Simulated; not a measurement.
The compound is Sr2ZnN2 (space group I4/mmm, No. 139), taken as the geometry relaxed with DFT PBEsol, scalar-relativistic, plane waves, PAW.

```xyz
10
Lattice="3.8190 0.0000 0.0000 0.0000 3.8190 0.0000 0.0000 0.0000 12.6832" Properties=species:S:1:pos:R:3 pbc="T T T"
Sr    0.0000    0.0000    4.3315
Sr    1.9095    1.9095    2.0101
Zn    0.0000    0.0000    0.0000
N     0.0000    0.0000    1.8176
N     1.9095    1.9095    4.5240
Sr    1.9095    1.9095   10.6731
Sr    0.0000    0.0000    8.3517
Zn    1.9095    1.9095    6.3416
N     1.9095    1.9095    8.1592
N     0.0000    0.0000   10.8655
```

Bonds are taken as N–Sr below 3 Å and N–Zn below 2 Å; no other contact counts. Simplification: prune 0- and 1-connected atoms, fold 2-connected ones into links.

What net does this leave?

The result is a binodal (5,6)-connected, three-periodic net: Sr is a 5-connected node; N is a 6-connected node, in the ratio 1:1. Zn becomes part of the edges. It is a single net, without interpenetration.

```
node  links  point symbol  coordination sequence
  Sr      5         4⁸·6²             5 17 38 61
   N      6       4⁸·6⁶·8             6 17 36 65
```

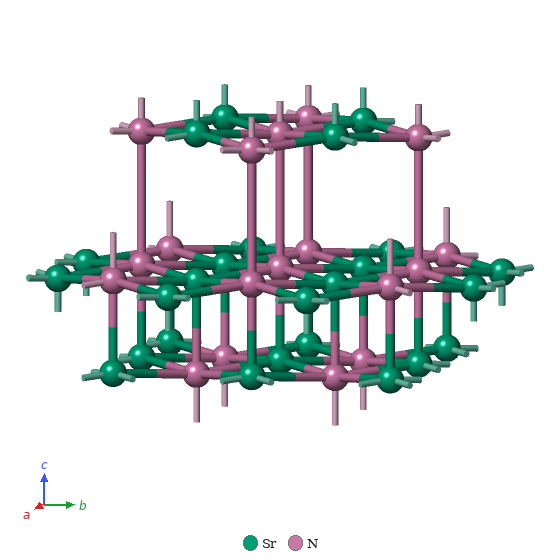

Nodes are coloured by element. Short stubs are edges that leave the cut-out.

The PBEsol cell relaxation behind this (5 atoms in its input) took 3.2 min on one thread (processor not recorded). The program was a development build.
